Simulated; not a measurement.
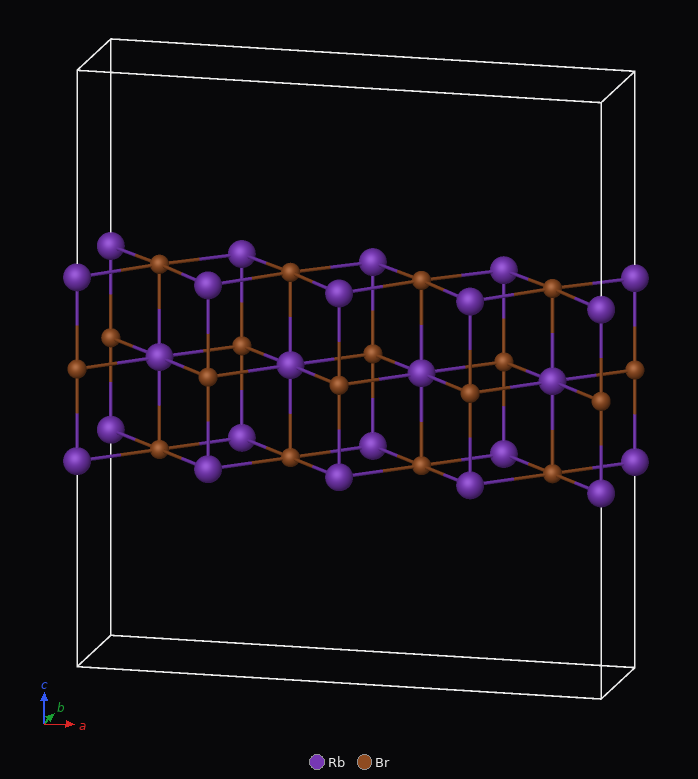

We look at a ball-and-stick model of the crystal from the side at a slight tilt. One simulation cell is framed, with atoms on its boundary repeated.

RbBr, a = 19.85 Å, b = 4.96 Å, c = 22.53 Å, α = 90.00°, β = 90.00°, γ = 90.00°.

Run with DFT PBE, scalar-relativistic, plane waves, PAW and these settings: wavefunction cutoff 420 eV, a 2×6×1 sampling of the Brillouin zone, Gaussian smearing of 0.05 eV, no spin polarisation.

Question: Is the electronic structure metallic or gapped?

Answer: An insulator at this level, with a gap of 4.18 eV on the k-mesh (the true edges may lie between mesh points, so the gap can be somewhat smaller).

The structure was taken from a structure based on an entry of the Crystallography Open Database, from which, or from its relaxed cell, a slab was cut. The atoms were relaxed in a fixed cell with the program, DFT PBE, scalar-relativistic, plane waves, PAW.

A run of the PBE relaxation behind this (24 atoms in its input) took 4.2 min of wall time on 4 threads of Arm Neoverse V2. The host was shared with other jobs. The program was a development build.
